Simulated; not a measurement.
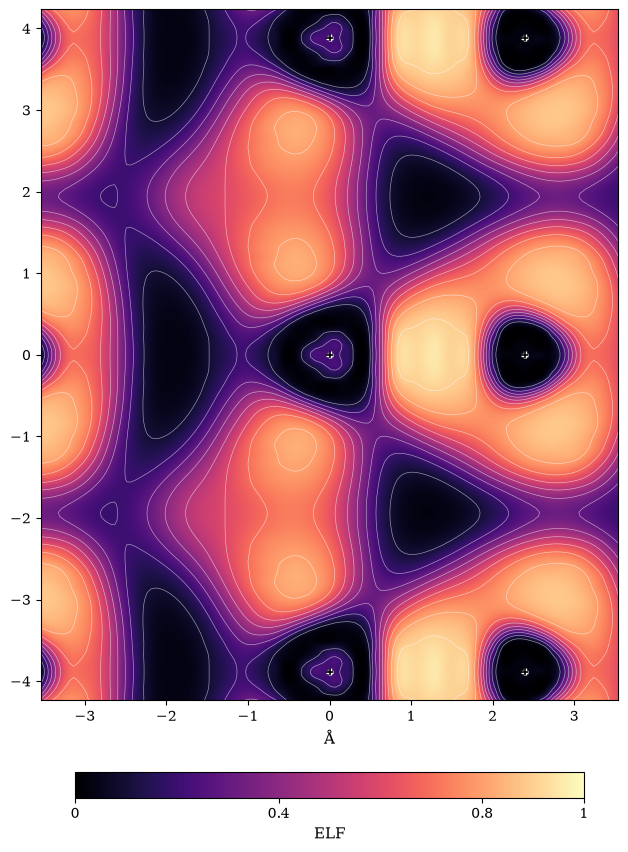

The electron localisation function on a plane through atoms (crosses mark nuclei in the plane).

These are results of DFT PBE, scalar-relativistic, plane waves, PAW, not measurements.

Candidates:
A. AlP, a = 3.89 Å, b = 3.89 Å, c = 6.38 Å, α = 90.00°, β = 90.00°, γ = 120.00°. Space group P6₃mc; a cell that goes back to a database of computed crystals (as listed there, or changed since), not necessarily the ambient phase.
B. BAs, a = 4.81 Å, b = 4.81 Å, c = 4.81 Å, α = 90.00°, β = 90.00°, γ = 90.00°. Space group F-43m.

Q: Which system is this?

A: Candidate A: AlP on the (11̄0) plane of the conventional cell, which holds Al and P. Al–P (2.39 Å): the ELF peaks at about 0.95 between the atoms; localised, covalent bonding.

Of two timed runs behind this (PBE cell relaxation; inputs of 2 to 4 atoms), the shorter needed 10 s of wall time and the longer 18 s, on 1 to 2 threads of AMD EPYC (Zen 3) or Arm Neoverse V1. The hosts were shared, so the times are rough. The program was a development build.
